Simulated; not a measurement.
# Te₂W: a line through an energy map, part 2 of 2

One line of a two-coordinate grid on Te2W (P-6m2, No. 187; 9 atoms in the cell): equal normal strain along x, y and z is varied, at amplitude of mode 4 (11 cm⁻¹) = 0.000 Å.

DFT PBEsol+D3(BJ), scalar-relativistic, plane waves, PAW. Earlier steps stand in the parts before.

### 7 The run at (0.000 Å, 0.83 %)

input.yaml reads:

```yaml
crystal:
  lattice:
    - [3.4649737056, 0.0, 0.0]
    - [-1.7324868528, 3.0007552525, 0.0]
    - [0.0, 0.0, 21.0018388517]
  atoms:
    - { symbol: Te, position: [0.0, 0.0, 0.0876504776] }
    - { symbol: Te, position: [0.3333333333, 0.6666666667, 0.5912952366] }
    - { symbol: Te, position: [0.3333333333, 0.6666666667, 0.2333434633] }
    - { symbol: Te, position: [0.3333333333, 0.6666666667, 0.7666565367] }
    - { symbol: Te, position: [0.3333333333, 0.6666666667, 0.4087047634] }
    - { symbol: Te, position: [0.0, 0.0, 0.9123495224] }
    - { symbol: W, position: [0.0, 0.0, 0.6788963187] }
    - { symbol: W, position: [0.0, 0.0, 0.3211036813] }
    - { symbol: W, position: [0.3333333333, 0.6666666667, 0.0] }
basis:
  ecutwfc: 420
kpoints:
  mp_grid: { grid: [9, 9, 2] }
hamiltonian:
  xc: pbesol
  pseudopotentials: { kind: paw, paw: { folder: soft_1 } }
  dispersion: d3bj
scf:
  occupations: { method: gaussian, width: 0.05 }
output:
  forces: true
  stress: true
  eigenvalues: true
  write_density: true
  write_potential: true
  elf: true
  volumetric_format: npy
```

Launch:

```
$ dft run input.yaml --threads 4 --pin off --max-ram 8192MiB --backend cpu --events-out ev --progress --plain --runs-dir out
```

The program printed, cut to the lines that bear on the results:

```text
Warning: <dir> the record states the generating functional pbe (its physics header spells it `PBE`), which answers neither for hamiltonian.xc's functional nor for the pbesol family's — results may be inconsistent (PPs are generated against a specific XC)
[...]
Warning: RAYON_NUM_THREADS=4 ignored (pool sized by the plan → 4); use --threads N
[...]
Pseudopotentials: kind: paw
Pseudopotential: Te, paw, valence charge 16, recommended cutoff 420 eV (normal), <dir>
Pseudopotential: W, paw, valence charge 14, recommended cutoff 420 eV (normal), <dir>
Functional definition: PBEsol
[...]
Crystal: 9 atoms, lattice volume = 218.367 Å³
Basis set: ecut = 420 eV, 4265 PW (Γ), exchange–correlation on 48×48×288 points (8 copies of the dense FFT grid, shifted against one another)
Bands: 83, of which v1, the nominal top of the filled ones, is band 69 counted from 1 (68 counted from 0)
Symmetry: 12 space group operations
Space group: P-6m2 (ITA 187), of the structure as read, at distance tolerance 6.0e-5 Å
k-points: 24 of 162 (time reversal used)
[...]
SCF iter  11: F=-72187.852188 eV  HF=-72187.852188 eV  |F-HF|=1.16e-10  |Δ(HF+E_count)|=   6.90e-8  Δρ=1.46e-6  dr2=1.11e-8  ethr=7.25e-11  ⟨swp⟩=15.8  Hψ=13585  notcnv=0
[...]
SCF converged after 11 iterations
Free energy (F): -72187.852188 eV
[...]
E sigma→0 (E₀):  -72187.852188 eV
Fermi energy:    13.697029 eV
[...]
--- Forces (eV/Å), atoms counted from 1 ---
  atom   1  Te     0.00000000    -0.00000000    -0.36299197
  atom   2  Te    -0.00000000     0.00000000     0.37740718
  atom   3  Te    -0.00000000     0.00000000     0.36319817
  atom   4  Te     0.00000000     0.00000000    -0.36319817
  atom   5  Te     0.00000000     0.00000000    -0.37740718
  atom   6  Te    -0.00000000    -0.00000000     0.36299197
  atom   7  W      0.00000000    -0.00000000    -0.00049173
  atom   8  W      0.00000000    -0.00000000     0.00049173
[...]
--- Stress (GPa, compression-positive) ---
       -2.649586       0.000000      -0.000000
        0.000000      -2.649586       0.000000
       -0.000000       0.000000      -3.509562
  P = ⅓ Tr σ = -2.9362 GPa (-29.362 kbar)
--- Band table (eV; the first three rows and the last of 24) ---
[...]
```

Run time: 17 s. Hardware: 4 threads of Arm Neoverse V1, shared host; peak memory 0.85 GiB.

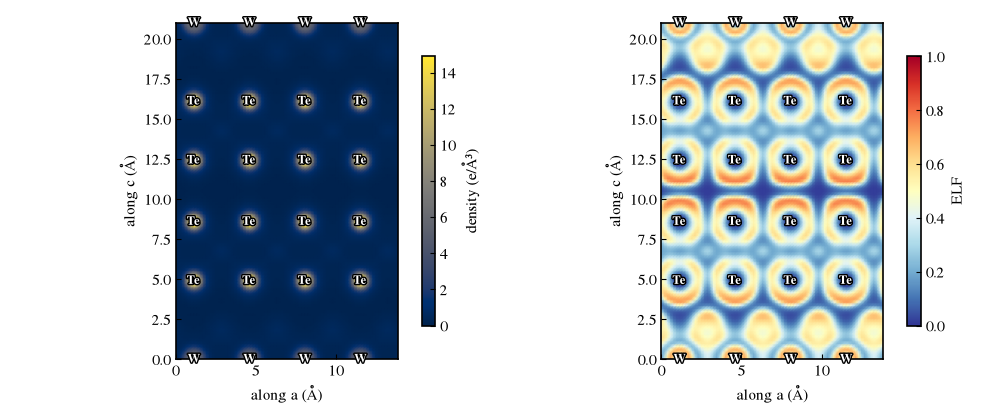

Density (left) and ELF (right) in a lattice plane of the grid's cell (edges 3.46 and 21.00 Å, at 0.667 of the third edge), which holds Te and W. Only atoms in the plane are labelled; the density scale stops at 14.89 e/Å³. Both are smooth fields of the valence electrons: close to the nuclei they are not physical.

The highest ELF values outside the cores: 0.77 beside Te, off the lines to its neighbours, 1.3 Å from Te; 0.66 on the Te–W line, 1.2 Å from Te.

On the map this point reads 0.050 eV.

### 8 Grid point (0.000 Å, 1.67 %)

Edit input.yaml of step 7 so:

```diff
@@ -2,5 +2,5 @@
   lattice:
-    - [3.4649737056, 0.0, 0.0]
-    - [-1.7324868528, 3.0007552525, 0.0]
-    - [0.0, 0.0, 21.0018388517]
+    - [3.4938398954, 0.0, 0.0]
+    - [-1.7469199477, 3.0257541062, 0.0]
+    - [0.0, 0.0, 21.1768021031]
   atoms:
```

Launch:

```
$ dft run input.yaml --threads 4 --pin off --max-ram 8192MiB --backend cpu --events-out ev --progress --plain --runs-dir out
```

The program printed, cut to the lines that bear on the results:

```text
[...]
SCF converged after 11 iterations
Free energy (F): -72187.705194 eV
[...]
E sigma→0 (E₀):  -72187.705194 eV
Fermi energy:    13.261532 eV
[...]
--- Forces (eV/Å), atoms counted from 1 ---
  atom   1  Te     0.00000000     0.00000000    -0.70117148
  atom   2  Te    -0.00000000    -0.00000000     0.72917057
  atom   3  Te    -0.00000000    -0.00000000     0.70138234
  atom   4  Te     0.00000000    -0.00000000    -0.70138234
  atom   5  Te     0.00000000    -0.00000000    -0.72917057
  atom   6  Te    -0.00000000     0.00000000     0.70117148
  atom   7  W      0.00000000     0.00000000    -0.00081381
  atom   8  W      0.00000000     0.00000000     0.00081381
[...]
--- Stress (GPa, compression-positive) ---
       -5.014987      -0.000000      -0.000000
       -0.000000      -5.014987       0.000000
       -0.000000       0.000000      -6.651802
  P = ⅓ Tr σ = -5.5606 GPa (-55.606 kbar)
--- Band table (eV; the first three rows and the last of 24) ---
[...]
```

Wall time 18 s (4 threads of Arm Neoverse V1, shared host); peak memory 0.86 GiB.

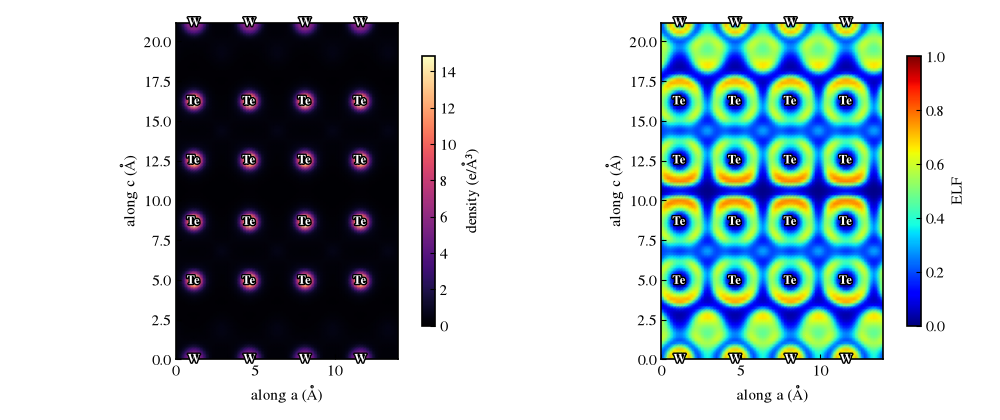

Density (left) and ELF (right) in a lattice plane of the grid's cell (edges 3.49 and 21.18 Å, at 0.667 of the third edge), which holds Te and W. Only atoms in the plane are labelled; the density scale stops at 14.83 e/Å³. Both are smooth fields of the valence electrons: close to the nuclei they are not physical.

Outside the cores ELF peaks at 0.77 beside Te, off the lines to its neighbours, 1.3 Å from Te; 0.66 on the Te–W line, 1.2 Å from Te.

Energy on the map's scale: 0.197 eV.

### 9 Grid point (0.000 Å, 2.50 %)

Edit input.yaml of step 8 so:

```diff
@@ -2,5 +2,5 @@
   lattice:
-    - [3.4938398954, 0.0, 0.0]
-    - [-1.7469199477, 3.0257541062, 0.0]
-    - [0.0, 0.0, 21.1768021031]
+    - [3.52236244, 0.0, 0.0]
+    - [-1.76118122, 3.0504553544, 0.0]
+    - [0.0, 0.0, 21.3496824586]
   atoms:
@@ -29,5 +29 @@
   eigenvalues: true
-  write_density: true
-  write_potential: true
-  elf: true
-  volumetric_format: npy
```

Launch:

```
$ dft run input.yaml --threads 4 --pin off --max-ram 8192MiB --backend cpu --events-out ev --progress --plain --runs-dir out
```

The program printed, cut to the lines that bear on the results:

```text
[...]
SCF converged after 11 iterations
Free energy (F): -72187.473043 eV
[...]
E sigma→0 (E₀):  -72187.473043 eV
Fermi energy:    12.843070 eV
[...]
--- Forces (eV/Å), atoms counted from 1 ---
  atom   1  Te    -0.00000000     0.00000000    -1.00831777
  atom   2  Te    -0.00000000    -0.00000000     1.04860093
  atom   3  Te     0.00000000    -0.00000000     1.00853820
  atom   4  Te    -0.00000000    -0.00000000    -1.00853820
  atom   5  Te     0.00000000    -0.00000000    -1.04860093
  atom   6  Te     0.00000000     0.00000000     1.00831777
  atom   7  W      0.00000000     0.00000000    -0.00112583
  atom   8  W      0.00000000     0.00000000     0.00112583
[...]
--- Stress (GPa, compression-positive) ---
       -7.069118       0.000000       0.000000
        0.000000      -7.069118       0.000000
        0.000000       0.000000      -9.388416
  P = ⅓ Tr σ = -7.8422 GPa (-78.422 kbar)
--- Band table (eV; the first three rows and the last of 24) ---
[...]
```

It took 13 s on 4 threads of Arm Neoverse V1, shared host; peak memory 0.88 GiB.

That is 0.429 eV from the zero.

### 10 The line in numbers

This closing draws on all 2 parts.

```
equal normal strain along x, y and z (%)  step  energy (eV)  slope (eV per %)  pressure (GPa)  band gap on the k-mesh (eV)  largest force on an atom (eV/Å)
                                   −2.50     3        0.512             −0.43            11.3                        0.630                             1.34
                                   −1.67     4        0.222             −0.27             7.1                        0.668                             0.86
                                   −0.83     5        0.053             −0.13             3.3                        0.703                             0.41
                                    0.00     –        0.000              0.00             0.0                        0.734                             0.00
                                    0.83     7        0.050              0.12            −2.9                        0.756                             0.38
                                    1.67     8        0.197              0.23            −5.6                        0.744                             0.73
                                    2.50     9        0.429              0.33            −7.8                        0.733                             1.05
```

Energies count from the relaxed high-symmetry cell. Rows without a step come from runs not printed here or follow by symmetry. Slopes come from the forces (and the stress, where the cell changes), not from differences of energies.

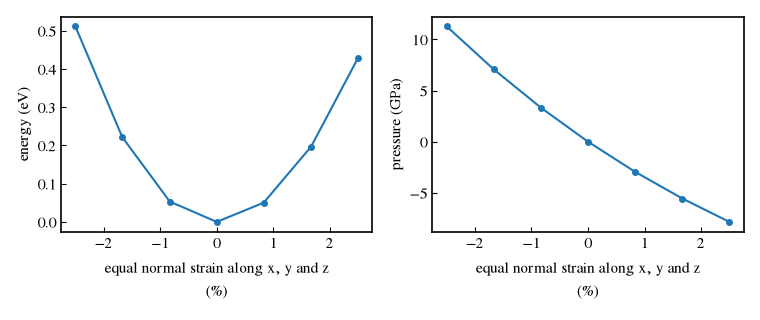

Energy and pressure along the line.

```
                                                                            run       outcome
step 6, run with lower_state_search standard, ecutwfc left out (against step 5)  0.0 meV/atom
```

What this shows: Along the line the energy is lowest at 0.00 %, 0.000 eV from the zero. A fit to energies and slopes at the lowest point and its two neighbours puts the minimum at 0.000 %, with a curvature of about 0.15 eV per %². The highest point computed, at −2.50 %, lies 0.512 eV above the lowest. This is one cut through a surface in two coordinates; it holds the lowest point sampled, which need not be a minimum. Spin-orbit coupling is left out, which matters for the bands of Te, W.

The gaps are Kohn-Sham values of a semilocal functional, not quasiparticle or optical gaps. Such gaps usually fall short of the measured ones; spin-orbit coupling, left out here, narrows gaps with Te, so the two errors partly cancel.
